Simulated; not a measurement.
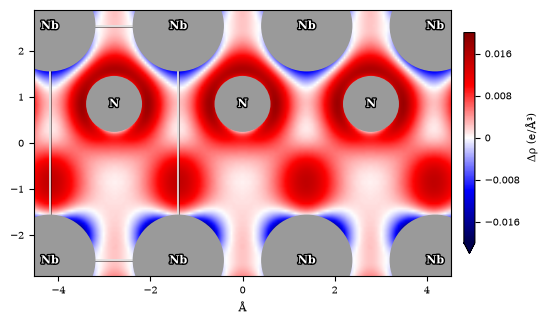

NbN: difference of two self-consistent densities at the same geometry, ρ(HSE06) − ρ(PBE), on the (110) plane of the conventional cell. Grey discs cover the cores, where the PAW densities can't be compared. Cores are masked to 1.0 Å (Nb) and 0.6 Å (N).

Space group P-6m2.

Both runs: unnamed code, scalar-relativistic, plane waves and PAW, same cutoff, k-points and PAW files (made with PBE).

Question: What differs between the two levels of theory?

Answer: Against PBE, and outside the masked cores, the largest gain, 0.018 e/Å³, lies 0.7 Å from a nitrogen nucleus, and the largest loss lies at the edge of the masked core of Nb.
Bader charges are Nb +1.53 and N −1.53 e with PBE and Nb +1.62 and N −1.62 e with HSE06.
At this volume the pressure is 17 GPa with PBE and roughly 9 GPa with HSE06.

Timing: of two timed runs behind this (inputs of 2 atoms), the shorter needed 19 s of wall time and the longer 3.4 min, on one thread of AMD EPYC 7R43 (Zen 3). The hosts were shared with other jobs. The program was a development build.
